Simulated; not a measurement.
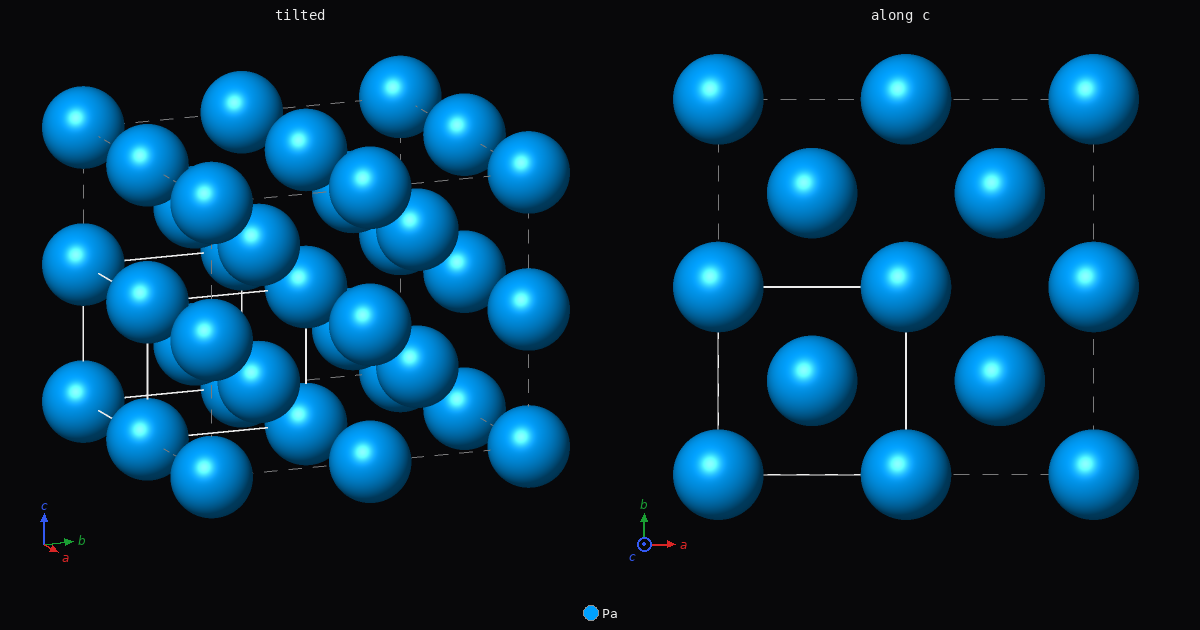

Drawn in the spheres-only manner and seen slightly off an axis and along the c axis. The picture spans 2×2×2 cells, one conventional unit cell being drawn with solid lines. Cell: a = 3.935 Å, b = 3.935 Å, c = 3.247 Å, α = 90.00°, β = 90.00°, γ = 90.00°.

What is this?

- The element is protactinium.
- It takes space group I4/mmm (No. 139) on a body-centred tetragonal lattice.
- The cell holds two atoms.
- The Pa atoms are each bonded to ten Pa at about 3.2 Å.

The picture shows a structure as deposited in the Crystallography Open Database, scaled to 100.8 % of the listed volume; the geometry isn't optimised. It was run through an electronic-structure code as a DFT input.

The run behind this took 11 s of wall time on one thread (processor not recorded). The program was a development build.
